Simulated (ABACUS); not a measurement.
```
Al
1.0
     1.59237    1.52572    1.53280
    -1.63095    1.58291   -1.55140
    -1.66037   -1.54432    1.61940
Al
1
Direct
  0.50000 0.50000 0.50000
```

Space group P-1; a structure from a database of computed crystals, not necessarily the ambient phase; changed on purpose from its base cell (cell strained at random at fixed volume); computed pressure about 4 GPa in this cell.

These are results of ABACUS, Kohn-Sham DFT of a periodic cell, PBE, PseudoDojo NC SR 0.4.1 PBE standard, not measurements.

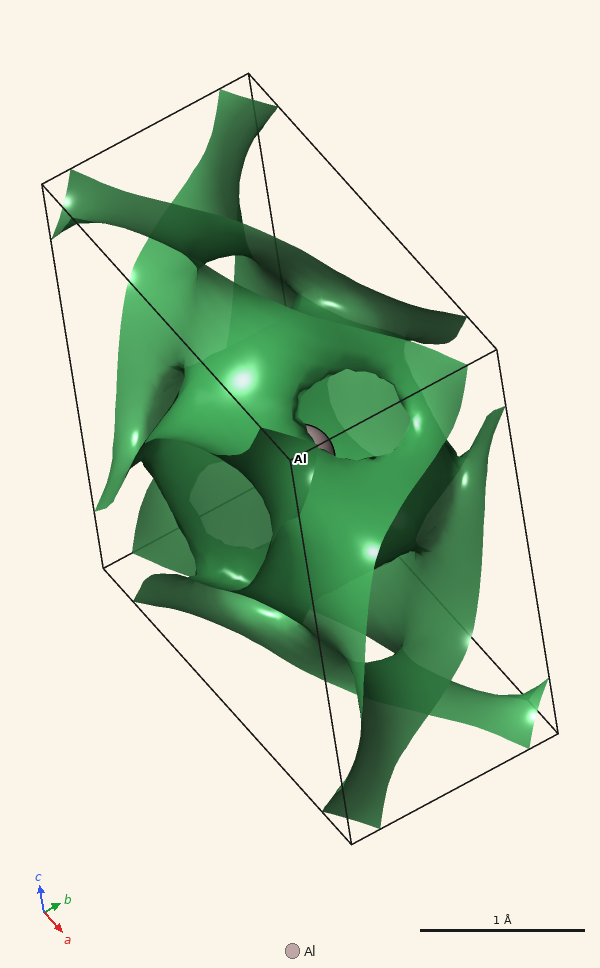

Al. Isosurface of the ELF at 0.55 (green), seen slightly off an axis. Only the valence region is drawn (cores and ρ < 0.01 e/Å³ removed).

In a pseudopotential calculation such maps are meaningful between the atoms, not at the nuclei.

**Where are the electrons localised?**

The ELF exceeds this value in one network that runs through the whole crystal, counted in one cell of 1 atoms. Regions shared between cells count once. There are no localised bonds or lone pairs at this value.

Values along the shortest contacts:
Al–Al (2.69 Å): the ELF peaks at about 0.70 between the atoms. Al–Al (2.75 Å): the ELF peaks at about 0.65 between the atoms.

Timing: the PBE single point behind this took 8.7 s (wall time) on 4 MPI ranks of AMD EPYC 7B13 (Zen 3). Launch command: `OMP_NUM_THREADS=1 mpirun -np 4 abacus > log`. The host was shared with other jobs.
